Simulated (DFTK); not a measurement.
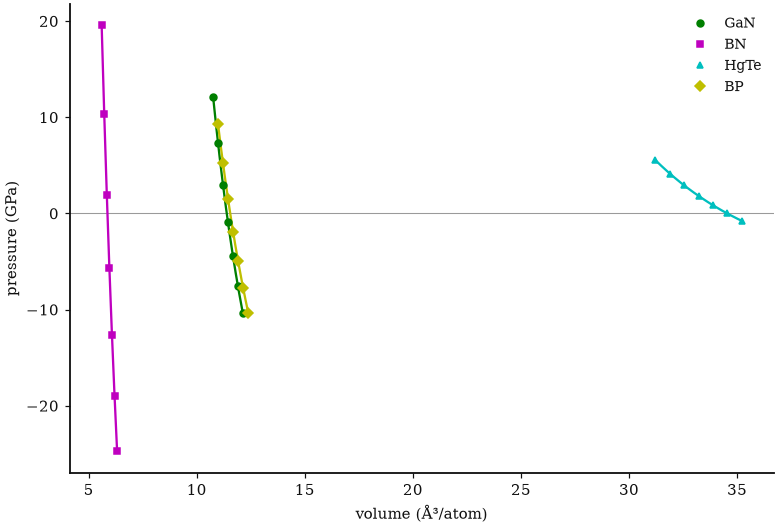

**Figure.** Pressure against volume, with one curve for each compound, for BN, BP, GaN and HgTe (all in space group F-43m (No. 216)).

Settings that differ: GaN: wave cutoff 1140 eV, k mesh 10×10×10; BN: wave cutoff 1140 eV, k mesh 13×13×13; HgTe: wave cutoff 1090 eV, k mesh 7×7×7; BP: wave cutoff 1030 eV, k mesh 10×10×10.

The fitted equilibrium volumes, smallest first, are BN 5.869, GaN 11.389, BP 11.549, HgTe 34.549 Å³/atom. The fitted bulk moduli, smallest first, are HgTe 42.2, BP 168.8, GaN 187.7, BN 385.1 GPa. For GaN, the pressure falls from 12.12 GPa at volume 10.76 Å³/atom to −10.33 GPa at 12.13 Å³/atom, and changes sign near 11.39 Å³/atom. For BN, the pressure falls from 19.54 GPa at volume 5.6017 Å³/atom to −24.75 GPa at 6.3168 Å³/atom, and changes sign near 5.87 Å³/atom. For HgTe, the pressure falls from 5.53 GPa at volume 31.22 Å³/atom to −0.77 GPa at 35.21 Å³/atom, and changes sign near 34.54 Å³/atom.

Computed with DFTK 0.8.2: plane-wave DFT, no spin polarisation; energies at scaled volumes of the given cell, shape and fractions fixed, counted from the fit's minimum, third-order Birch-Murnaghan fit. Level: PBEsol.

- occupations: Fermi–Dirac
- smearing width: 0.05 eV
- potentials: dojo.nc.sr.pbesol.v0_4_1.standard

Limits of the calculation: spin-orbit coupling left out, heavy elements (HgTe).

Input of one of the runs behind the figure:
```
using DFTK
using PseudoPotentialData
using Unitful, UnitfulAtomic
using LinearAlgebra, Printf
include("save.jl")
disable_threading()

# lattice vectors are the columns
lattice = austrip(1u"Å") * [           0.0         3.2145         3.2145;
                   3.2145            0.0         3.2145;
                   3.2145         3.2145            0.0]
symbols   = [:Hg, :Te]
positions = [[0.0, 0.0, 0.0],
             [0.75, 0.75, 0.75]]
pseudopotentials = PseudoFamily("dojo.nc.sr.pbesol.v0_4_1.standard.upf")
elements = Dict(s => ElementPsp(s, pseudopotentials) for s in unique(symbols))
atoms    = [elements[s] for s in symbols]

build_model(lattice, positions; symmetries=true) =
    model_DFT(lattice, atoms, positions;
              functionals=PBEsol(),
              temperature=austrip(0.05u"eV"),
              smearing=Smearing.FermiDirac(),
              symmetries)
Ecut  = 40.0  # hartree
kgrid = [7, 7, 7]
tol   = 1e-6
to_GPa = ustrip(uconvert(u"GPa", 1u"hartree/bohr^3"))

results["points"] = []
for scale in [0.94, 0.96, 0.98, 1.0, 1.02, 1.04, 1.06]
    println("\n=== scale = ", scale)
    model = build_model(cbrt(scale) * lattice, positions)
    basis = PlaneWaveBasis(model; Ecut, kgrid)
    t0 = time()
    scfres = self_consistent_field(basis;
                                   tol,
                                   nbandsalg=AdaptiveBands(model; n_bands_converge=23))
    seconds = time() - t0
    @printf "SCF: %d iterations, %.1f s\n" scfres.n_iter seconds
    forces = compute_forces_cart(scfres)
    stress = compute_stresses_cart(scfres)
    @printf "V = %.5f Å^3  F = %.8f Ha  max force = %.5f eV/Å  p = %.4f GPa\n" ustrip(auconvert(u"Å^3", model.unit_cell_volume)) scfres.energies.total ustrip(auconvert(u"eV/Å", maximum(norm, forces))) (-tr(stress) / 3 * to_GPa)
    push!(results["points"], save_scf!(scfres; forces, stress, d=Dict{String,Any}("seconds" => seconds, "n_matvec" => get(scfres, :n_matvec, 0))))
end

# third-order Birch-Murnaghan fit in x = V^(-2/3)
V = [0.94, 0.96, 0.98, 1.0, 1.02, 1.04, 1.06] * abs(det(lattice))
E = [p["total"] for p in results["points"]]
x = V .^ (-2 / 3)
c = [x .^ 0 x x .^ 2 x .^ 3] \ E
Δ = c[3]^2 - 3c[2] * c[4]
if Δ > 0
    x0 = (-c[3] + sqrt(Δ)) / 3c[4]
    B0 = 4 / 9 * x0^(7 / 2) * (2c[3] + 6c[4] * x0)
    @printf "V0 = %.4f Å^3  B0 = %.2f GPa\n" ustrip(auconvert(u"Å^3", x0^(-3 / 2))) B0 * to_GPa
end
```

Command:
```bash
julia --threads=1 run.jl
```

Time and hardware: 4 timed runs behind this (PBEsol equation of state; inputs of 2 atoms) took 6.2 to 35 min of wall time each, on one thread of AMD EPYC 7R43 (Zen 3) or Intel Xeon 6975P-C (Granite Rapids). The hosts were shared, so the times are rough.
